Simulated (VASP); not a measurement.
## Geometry relaxation of Pb (part 1 of 2)

Pb (P6₃/mmc, 2 atoms in the cell), computed with Kohn-Sham DFT of a periodic cell, LDA, VASP PAW LDA potentials, recommended, no spin polarisation (VASP 6.6.1).

The structure derives from an entry of the Crystallography Open Database.

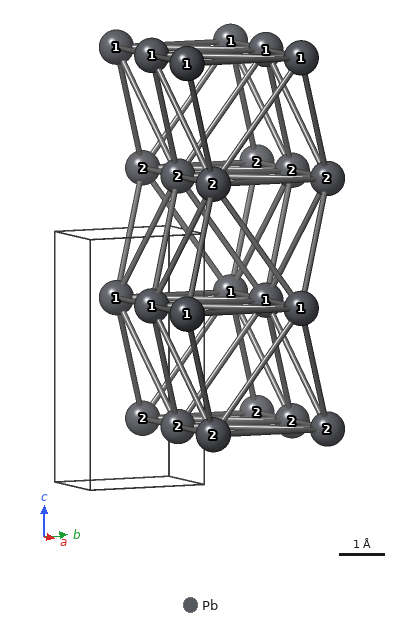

The input geometry (ball-and-stick view of the cell of the calculation, repeated 3 × 2 × 2, seen at an oblique angle; atoms are numbered from 1 in the order of the input). Near neighbours in the crystal (not all of them lie inside the picture): Pb has 12 Pb at 3.44 to 3.48 Å.

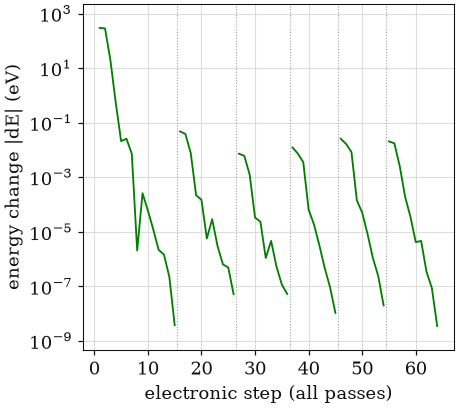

Convergence of the self-consistent field: energy change |dE| against the electronic step. Each stretch between dotted lines is the SCF of one geometry step of a relaxation. The 6 ionic steps take 9 to 15 electronic steps each.

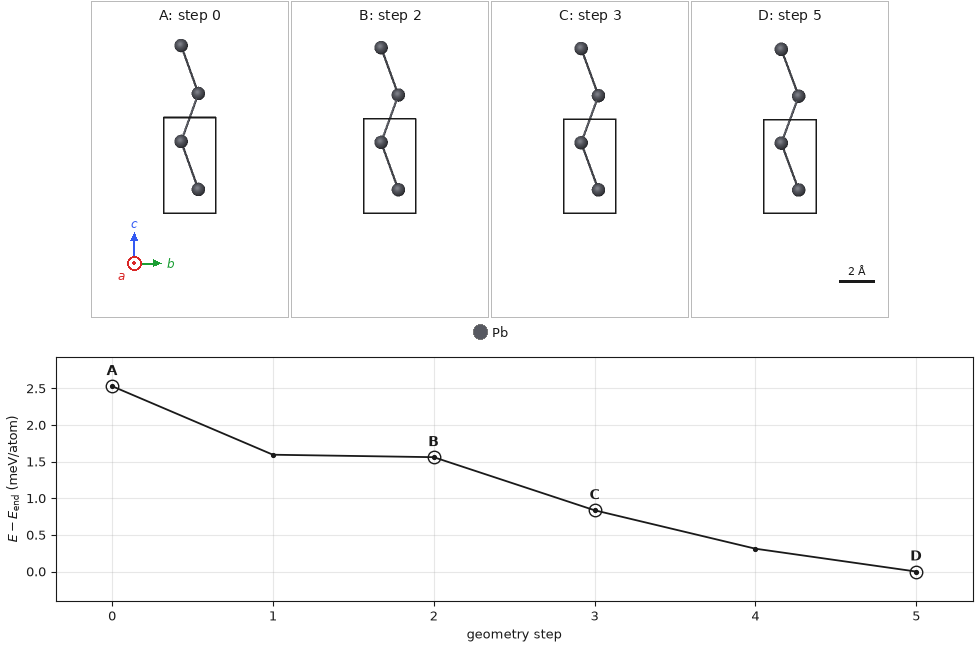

Frames of the relaxation (ball-and-stick view of the cell of the calculation, repeated 1 × 1 × 2, along the a axis) above the curves, on which the letters mark them (steps are counted from 0).

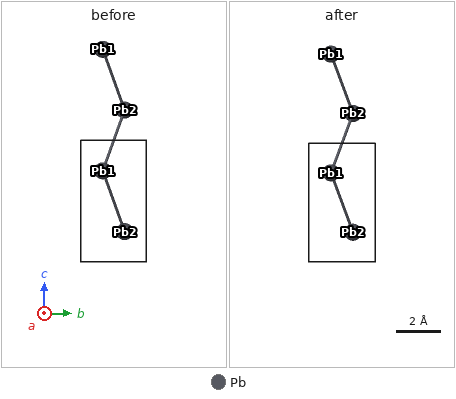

Before (left) and after (right) the relaxation, at one scale (ball-and-stick view of the cell of the calculation, repeated 1 × 1 × 2, along the a axis). The atoms keep their places relative to the cell (all moves are under 0.005 Å). Cell: a = b 3.480 → 3.513 Å (+1.0 %), c 5.590 → 5.464 Å (−2.3 %). Volume −0.4 %. Among the contacts that change: Pb1–Pb2 3.442 → 3.402 Å, Pb1–Pb1 3.480 → 3.513 Å. The space group stays P6_3/mmc (No. 194). The energy falls by 2.5 meV per atom in 5 geometry steps. All forces vanish by symmetry, so only the cell relaxes. (Atoms are counted from 1 in the order of the input.)

The input and output of the run follow.

INCAR
```
  PREC = Accurate
  ENCUT = 600
  EDIFF = 1E-7
  ISMEAR = -1
  SIGMA = 0.05
  LREAL = False
  LASPH = True
  NELM = 60
  ALGO = Fast
  ISIF = 3
  LWAVE = False
  LCHARG = False
  GGA = CA
  IBRION = 2
  NSW = 60
  EDIFFG = -0.01
```

KPOINTS
```
Automatic mesh
0
Gamma
  8 8 4
```

POSCAR
```
Pb
1.0
    3.4800000000      0.0000000000      0.0000000000
   -1.7400000000      3.0137684052      0.0000000000
    0.0000000000      0.0000000000      5.5900000000
Pb
2
Direct
    0.6666666667      0.3333333333      0.7500000000
    0.3333333333      0.6666666667      0.2500000000
```

Launch command:
```bash
cat potpaw_LDA.64/Pb_d/POTCAR > POTCAR
mpirun -np 1 vasp_std > vasp.out
```

OSZICAR
```
N       E                     dE             d eps       ncg     rms          rms(c)
DAV:   1     0.296221092002E+03    0.29622E+03   -0.16161E+04  1080   0.212E+03
DAV:   2     0.117376796636E+02   -0.28448E+03   -0.28081E+03  1084   0.458E+02
DAV:   3    -0.792680758211E+01   -0.19664E+02   -0.19420E+02  1406   0.151E+02
DAV:   4    -0.846452257275E+01   -0.53771E+00   -0.53585E+00  1286   0.284E+01
DAV:   5    -0.848539090853E+01   -0.20868E-01   -0.20866E-01  1294   0.513E+00    0.812E-01
RMM:   6    -0.845973785247E+01    0.25653E-01   -0.41926E-02  1085   0.285E+00    0.399E-01
RMM:   7    -0.845267036523E+01    0.70675E-02   -0.28293E-02  1090   0.185E+00    0.117E-01
RMM:   8    -0.845267240666E+01   -0.20414E-05   -0.70451E-03  1221   0.139E+00    0.294E-02
RMM:   9    -0.845292922166E+01   -0.25681E-03   -0.30647E-03  1343   0.532E-01    0.229E-02
RMM:  10    -0.845298851145E+01   -0.59290E-04   -0.54526E-04  1466   0.251E-01    0.289E-02
RMM:  11    -0.845297641502E+01    0.12096E-04   -0.64839E-05  1171   0.115E-01    0.182E-02
RMM:  12    -0.845297425407E+01    0.21609E-05   -0.41936E-05  1087   0.965E-02    0.911E-03
RMM:  13    -0.845297569212E+01   -0.14380E-05   -0.16726E-05  1201   0.387E-02    0.700E-03
RMM:  14    -0.845297591260E+01   -0.22047E-06   -0.29820E-06  1216   0.152E-02    0.630E-03
RMM:  15    -0.845297590888E+01    0.37176E-08   -0.42856E-07   824   0.754E-03
   1 F= -.84529759E+01 E0= -.84481630E+01  d E =-.845298E+01
       N       E                     dE             d eps       ncg     rms          rms(c)
DAV:   1    -0.850027811879E+01   -0.47302E-01   -0.15827E+00  1182   0.204E+01    0.106E+00
RMM:   2    -0.846203283835E+01    0.38245E-01   -0.79844E-02  1108   0.452E+00    0.439E-01
RMM:   3    -0.845444730441E+01    0.75855E-02   -0.34135E-02  1080   0.231E+00    0.102E-01
RMM:   4    -0.845466329144E+01   -0.21599E-03   -0.72516E-03  1217   0.104E+00    0.244E-02
RMM:   5    -0.845481049940E+01   -0.14721E-03   -0.17548E-03  1170   0.508E-01    0.309E-02
RMM:   6    -0.845481611320E+01   -0.56138E-05   -0.53140E-04  1135   0.406E-01    0.770E-03
RMM:   7    -0.845484468972E+01   -0.28577E-04   -0.31499E-04  1396   0.179E-01    0.683E-03
RMM:   8    -0.845484764358E+01   -0.29539E-05   -0.40093E-05  1418   0.658E-02    0.427E-03
RMM:   9    -0.845484827563E+01   -0.63205E-06   -0.65887E-06  1348   0.233E-02    0.446E-03
RMM:  10    -0.845484779273E+01    0.48290E-06   -0.11892E-06  1000   0.176E-02    0.153E-03
RMM:  11    -0.845484774222E+01    0.50507E-07   -0.49129E-07   856   0.820E-03
   2 F= -.84548477E+01 E0= -.84501651E+01  d E =-.187183E-02
       N       E                     dE             d eps       ncg     rms          rms(c)
DAV:   1    -0.846207193151E+01   -0.72241E-02   -0.25238E-01  1182   0.823E+00    0.422E-01
RMM:   2    -0.845606611116E+01    0.60058E-02   -0.12433E-02  1109   0.180E+00    0.175E-01
RMM:   3    -0.845485262360E+01    0.12135E-02   -0.54059E-03  1080   0.939E-01    0.402E-02
RMM:   4    -0.845488548155E+01   -0.32858E-04   -0.11286E-03  1217   0.408E-01    0.969E-03
RMM:   5    -0.845490867656E+01   -0.23195E-04   -0.27745E-04  1170   0.204E-01    0.122E-02
RMM:   6    -0.845490975867E+01   -0.10821E-05   -0.85046E-05  1137   0.162E-01    0.331E-03
RMM:   7    -0.845491432987E+01   -0.45712E-05   -0.51433E-05  1381   0.735E-02    0.280E-03
RMM:   8    -0.845491485307E+01   -0.52320E-06   -0.67259E-06  1316   0.273E-02    0.196E-03
RMM:   9    -0.845491496806E+01   -0.11499E-06   -0.11868E-06  1029   0.105E-02    0.198E-03
RMM:  10    -0.845491491617E+01    0.51885E-07   -0.15257E-07   661   0.593E-03
   3 F= -.84549149E+01 E0= -.84502623E+01  d E =-.193901E-02
       N       E                     dE             d eps       ncg     rms          rms(c)
DAV:   1    -0.846710003459E+01   -0.12185E-01   -0.46130E-01  1176   0.650E+00    0.464E-01
RMM:   2    -0.845981968725E+01    0.72803E-02   -0.14541E-02  1081   0.172E+00    0.269E-01
RMM:   3    -0.845627785502E+01    0.35418E-02   -0.68885E-03  1080   0.745E-01    0.474E-02
RMM:   4    -0.845634210961E+01   -0.64255E-04   -0.13237E-03  1258   0.443E-01    0.186E-02
RMM:   5    -0.845636045439E+01   -0.18345E-04   -0.29549E-04  1292   0.172E-01    0.675E-03
RMM:   6    -0.845636365375E+01   -0.31994E-05   -0.46704E-05  1434   0.665E-02    0.147E-03
RMM:   7    -0.845636411985E+01   -0.46610E-06   -0.59776E-06  1261   0.245E-02    0.933E-04
RMM:   8    -0.845636421132E+01   -0.91463E-07   -0.10122E-06  1004   0.104E-02    0.416E-04
RMM:   9    -0.845636422175E+01   -0.10431E-07   -0.23240E-07   737   0.650E-03
   4 F= -.84563642E+01 E0= -.84520830E+01  d E =-.144931E-02
       N       E                     dE             d eps       ncg     rms          rms(c)
DAV:   1    -0.848188476479E+01   -0.25521E-01   -0.10873E+00  1176   0.998E+00    0.705E-01
RMM:   2    -0.846545775370E+01    0.16427E-01   -0.34171E-02  1081   0.263E+00    0.411E-01
RMM:   3    -0.845721315308E+01    0.82446E-02   -0.15734E-02  1080   0.114E+00    0.719E-02
RMM:   4    -0.845735393333E+01   -0.14078E-03   -0.30623E-03  1246   0.681E-01    0.270E-02
RMM:   5    -0.845740389714E+01   -0.49964E-04   -0.74768E-04  1306   0.276E-01    0.104E-02
RMM:   6    -0.845741206914E+01   -0.81720E-05   -0.11713E-04  1444   0.104E-01    0.259E-03
RMM:   7    -0.845741314348E+01   -0.10743E-05   -0.14340E-05  1301   0.384E-02    0.151E-03
RMM:   8    -0.845741337525E+01   -0.23177E-06   -0.25253E-06  1218   0.163E-02    0.764E-04
RMM:   9    -0.845741339484E+01   -0.19591E-07   -0.59783E-07   883   0.846E-03
   5 F= -.84574134E+01 E0= -.84535331E+01  d E =-.249848E-02
       N       E                     dE             d eps       ncg     rms          rms(c)
DAV:   1    -0.847775563543E+01   -0.20342E-01   -0.65403E-01  1154   0.153E+01    0.719E-01
RMM:   2    -0.846036521233E+01    0.17390E-01   -0.36240E-02  1110   0.321E+00    0.265E-01
RMM:   3    -0.845779838789E+01    0.25668E-02   -0.14557E-02  1080   0.173E+00    0.279E-02
RMM:   4    -0.845799347484E+01   -0.19509E-03   -0.24935E-03  1228   0.544E-01    0.793E-03
RMM:   5    -0.845802863883E+01   -0.35164E-04   -0.40975E-04  1201   0.268E-01    0.157E-02
RMM:   6    -0.845803277434E+01   -0.41355E-05   -0.10861E-04  1215   0.162E-01    0.607E-03
RMM:   7    -0.845803733305E+01   -0.45587E-05   -0.36419E-05  1225   0.713E-02    0.272E-03
RMM:   8    -0.845803767166E+01   -0.33860E-06   -0.54515E-06  1326   0.293E-02    0.162E-03
RMM:   9    -0.845803775747E+01   -0.85817E-07   -0.10623E-06   981   0.124E-02    0.179E-03
RMM:  10    -0.845803776093E+01   -0.34529E-08   -0.21218E-07   704   0.646E-03
   6 F= -.84580378E+01 E0= -.84542840E+01  d E =-.624366E-03
```

Parts of OUTCAR
```
PREC = Accurate
   ENCUT = 600
   EDIFF = 1E-7
   ISMEAR = -1
   LREAL = False
   LASPH = True
   NELM = 60
   ISIF = 3
   GGA = CA
   IBRION = 2
   NSW = 60
   EDIFFG = -0.01

 ion  position               nearest neighbor table
   1  0.667  0.333  0.750-   2 3.44   2 3.44   2 3.44   2 3.44   2 3.44   2 3.44
   2  0.333  0.667  0.250-   1 3.44   1 3.44   1 3.44   1 3.44   1 3.44   1 3.44

  LATTYP: Found a hexagonal cell.
 ALAT       =     3.4800000000
 C/A-ratio  =     1.6063218391

  Lattice vectors:

 A1 = (   3.4800000000,   0.0000000000,   0.0000000000)
 A2 = (  -1.7400000000,   3.0137684052,   0.0000000000)
 A3 = (   0.0000000000,   0.0000000000,   5.5900000000)

Analysis of symmetry for initial positions (statically):
=====================================================================
 Subroutine PRICEL returns:
 Original cell was already a primitive cell.

 Routine SETGRP: Setting up the symmetry group for a
 hexagonal supercell.

 Subroutine GETGRP returns: Found 24 space group operations
 (whereof 12 operations were pure point group operations)
 out of a pool of 24 trial point group operations.

The static configuration has the point symmetry D_3d.
 The point group associated with its full space group is D_6h.

Analysis of symmetry for dynamics (positions and initial velocities):
=====================================================================
 Subroutine PRICEL returns:
 Original cell was already a primitive cell.

 Routine SETGRP: Setting up the symmetry group for a
 hexagonal supercell.

 Subroutine GETGRP returns: Found 24 space group operations
 (whereof 12 operations were pure point group operations)
 out of a pool of 24 trial point group operations.

The dynamic configuration has the point symmetry D_3d.
 The point group associated with its full space group is D_6h.

 Subroutine INISYM returns: Found 24 space group operations
 (whereof 12 operations are pure point group operations),
 and found     1 'primitive' translations

----------------------------------------------------------------------------------------

                                     Primitive cell

  volume of cell :      58.6274

  direct lattice vectors                    reciprocal lattice vectors
     3.480000000  0.000000000  0.000000000     0.287356322  0.165905250  0.000000000
    -1.740000000  3.013768405  0.000000000     0.000000000  0.331810500  0.000000000
     0.000000000  0.000000000  5.590000000     0.000000000  0.000000000  0.178890877

  length of vectors
     3.480000000  3.480000000  5.590000000     0.331810500  0.331810500  0.178890877

  position of ions in fractional coordinates (direct lattice)
     0.666666667  0.333333333  0.750000000
     0.333333333  0.666666667  0.250000000

  ion indices of the primitive-cell ions
   primitive index   ion index
                 1           1
                 2           2

----------------------------------------------------------------------------------------

 KPOINTS: Automatic mesh

Automatic generation of k-mesh.
 Grid dimensions read from file:
 generate k-points for:    8    8    4

 Generating k-lattice:

  Cartesian coordinates                     Fractional coordinates (reciprocal lattice)
     0.035919540  0.020738156  0.000000000     0.125000000 -0.000000000  0.000000000
     0.000000000  0.041476312  0.000000000     0.000000000  0.125000000  0.000000000
     0.000000000  0.000000000  0.044722719     0.000000000  0.000000000  0.250000000

  Length of vectors
     0.041476312  0.041476312  0.044722719

  Shift w.r.t. Gamma in fractional coordinates (k-lattice)
     0.000000000  0.000000000  0.000000000

 Subroutine IBZKPT returns following result:
 ===========================================

 Found     30 irreducible k-points:

 Following reciprocal coordinates:
            Coordinates               Weight
  0.000000  0.000000  0.000000      1.000000
  0.125000  0.000000  0.000000      6.000000
  0.250000  0.000000  0.000000      6.000000
  0.375000  0.000000  0.000000      6.000000
  0.500000  0.000000  0.000000      3.000000
  0.125000  0.125000  0.000000      6.000000
  0.250000  0.125000  0.000000     12.000000
  0.375000  0.125000  0.000000     12.000000
  0.250000  0.250000  0.000000      6.000000
  0.375000  0.250000  0.000000      6.000000
  0.000000  0.000000  0.250000      2.000000
  0.125000  0.000000  0.250000     12.000000
  0.250000  0.000000  0.250000     12.000000
  0.375000  0.000000  0.250000     12.000000
  0.500000  0.000000  0.250000      6.000000
  0.125000  0.125000  0.250000     12.000000
  0.250000  0.125000  0.250000     24.000000
  0.375000  0.125000  0.250000     24.000000
  0.250000  0.250000  0.250000     12.000000
  0.375000  0.250000  0.250000     12.000000
  0.000000  0.000000  0.500000      1.000000
  0.125000  0.000000  0.500000      6.000000
  0.250000  0.000000  0.500000      6.000000
  0.375000  0.000000  0.500000      6.000000
 [... further k-points ...]
   k-points           NKPTS =     30   k-points in BZ     NKDIM =     30   number of bands    NBANDS=     18
   number of dos      NEDOS =    301   number of ions     NIONS =      2
   total plane-waves  NPLWV =  37632
   dimension x,y,z NGX =    28 NGY =   28 NGZ =   48
   dimension x,y,z NGXF=    56 NGYF=   56 NGZF=   96
   ions per type =               2
   NGX,Y,Z   is equivalent  to a cutoff of  13.38, 13.38, 14.28 a.u.
   NGXF,Y,Z  is equivalent  to a cutoff of  26.75, 26.75, 28.55 a.u.
 SYSTEM =  unknown system
   PREC   = accura    normal or accurate (medium, high low for compatibility)
   ISTART =      0    job   : 0-new  1-cont  2-samecut
   ICHARG =      2    charge: 1-file 2-atom 10-const
   ISPIN  =      1    spin polarized calculation?
   LNONCOLLINEAR =      F non collinear calculations
   LSORBIT =      F    spin-orbit coupling
   LASPH  =      T    aspherical Exc in radial PAW
   ENCUT  =  600.0 eV  44.10 Ry    6.64 a.u.   6.95  6.95 11.16*2*pi/ulx,y,z
   NELM   =     60;   NELMIN=  2; NELMDL= -5     # of ELM steps
   EDIFF  = 0.1E-06   stopping-criterion for ELM
   LREAL  =      F    real-space projection
   EDIFFG = -.1E-01   stopping-criterion for IOM
   NSW    =     60    number of steps for IOM
   IBRION =      2    ionic relax: 0-MD 1-quasi-New 2-CG
   NFREE  =      1    steps in history (QN), initial steepest desc. (CG)
   ISIF   =      3    stress and relaxation
   ISYM   =      2    0-nonsym 1-usesym 2-fastsym
   POTIM  = 0.5000    time-step for ionic-motion
   TEBEG  =    0.0;   TEEND  =   0.0 temperature during run
   PSTRESS=    0.0 pullay stress
   NELECT =      28.0000    total number of electrons
   NUPDOWN=      -1.0000    fix difference up-down
   EMIN   =  10.00;   EMAX   =-10.00  energy-range for DOS
   EFERMI =   0.00;   METHOD = LEGACY
   ISMEAR =    -1;   SIGMA  =   0.05  broadening in eV -4-tet -1-fermi 0-gaus
   EFERMI_NEDOS =   21; number of points for ismear=-14 and -15
   IALGO  =     68    algorithm
   IMIX   =      4    mixing-type and parameters
     AMIX     =   0.40;   BMIX     =  1.00
     AMIX_MAG =   1.60;   BMIX_MAG =  1.00
  volume/ion in A,a.u.               =      29.31       197.82
  Fermi-wavevector in a.u.,A,eV,Ry     =   1.279658  2.418203 22.279870  1.637524
  Thomas-Fermi vector in A             =   2.412131
   LORBIT       =      0    0 simple, 1 ext, 2 COOP (PROOUT), +10 PAW based schemes
   GGA     = CA    functional components
   LHFCALC =     F    Hartree Fock is set to
   AEXX    =    0.0000 exact exchange contribution
   IVDW    =     0    specifies the selected vdW correction
   LEPSILON=     F    determine dielectric tensor
   LRPA    =     F    only Hartree local field effects (RPA)
 conjugate gradient relaxation of ions
 non-spin polarized calculation
 RMM-DIIS sequential band-by-band and
  energy-cutoff  :      600.00
  volume of cell :       58.63
 maximum number of plane-waves:      1969
 NGX is ok and might be reduce to    28
   NGX = 13   NGY = 13   NGZ = 23

--------------------------------------- Ionic step        1  -------------------------------------------

 number of electron      27.9999996 magnetization

 Free energy of the ion-electron system (eV)
  ---------------------------------------------------
  ext. energy  EPLUGINS =         0.00000000
  ---------------------------------------------------
  free energy    TOTEN  =        -8.45297591 eV

  energy without entropy =       -8.44335008  energy(sigma->0) =       -8.44816299

------------------------ aborting loop because EDIFF is reached ----------------------------------------
```
